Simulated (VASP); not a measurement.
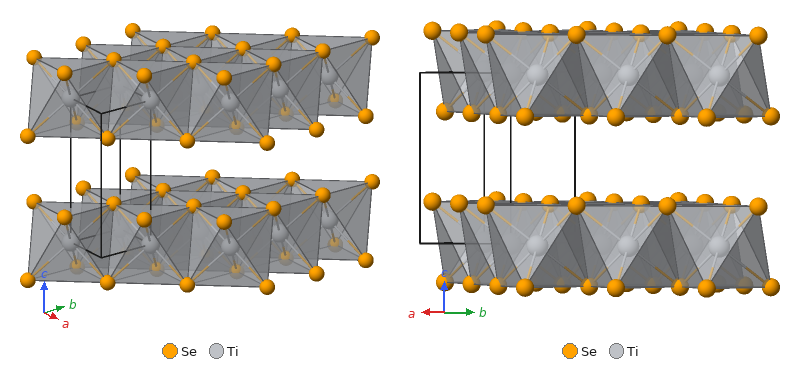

Polyhedra are drawn about Ti (bonds: Se–Ti below 2.9 Å); other atoms are plain spheres. Two views of the same piece.

The compound is TiSe₂ (space group P-3m1, No. 164), taken as the end point of a relaxation with VASP Kohn-Sham DFT of a periodic cell, PBE, VASP PAW PBE potentials, gw in VASP 6.6.1.

**What figure surrounds each Ti atom, and what does it share with the other drawn polyhedra?**

Ti: TiSe6 octahedron, sharing edges with six neighbours.

**What is the connectivity of the polyhedra: isolated, groups, chains, layers or framework?**

They form layers of edge-sharing octahedra parallel to (001).

The PBE cell relaxation behind this (3 atoms in its input) took 10 min (wall time) on one MPI rank of Intel Xeon Platinum 8375C (Ice Lake). The command was `mpirun -np 1 vasp_std > vasp.out`. The host was shared with other jobs.
